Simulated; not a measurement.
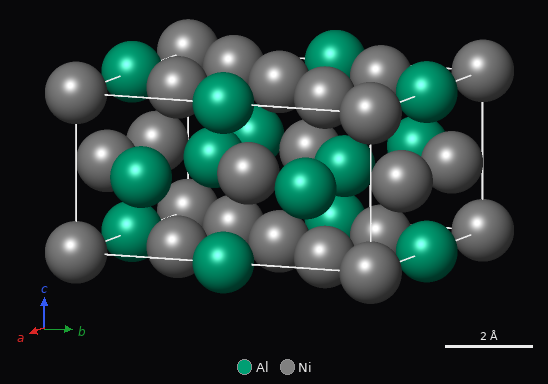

This spheres-only model is shown slightly off an axis. The edges of the conventional unit cell are marked.

Unit-cell dimensions: a = 6.58 Å, b = 7.39 Å, c = 3.73 Å, α = 90.00°, β = 90.00°, γ = 90.00°.

The composition is Al3Ni5.

Q: Which of the Bravais lattices applies?

A: Base-centred orthorhombic.

Q: Determine the space group.

A: Cmmm (No. 65), with Al on 2b, Al on 4j, Ni on 2a, Ni on 4e and Ni on 4h.

Source of the structure: a structure listed in the Materials Project. Earlier steps of the study, as a rule a relaxation of our own, may have changed the cell and positions, so they can lie some per cent off the listed ones. It was run through an electronic-structure code as a DFT input.

A run of the r2SCAN single point behind this (8 atoms in its input) needed 72 s of wall time on 2 threads of Arm Neoverse V2, with a peak memory of 0.95 GiB. The host was shared, so the time is rough. The program was a development build.
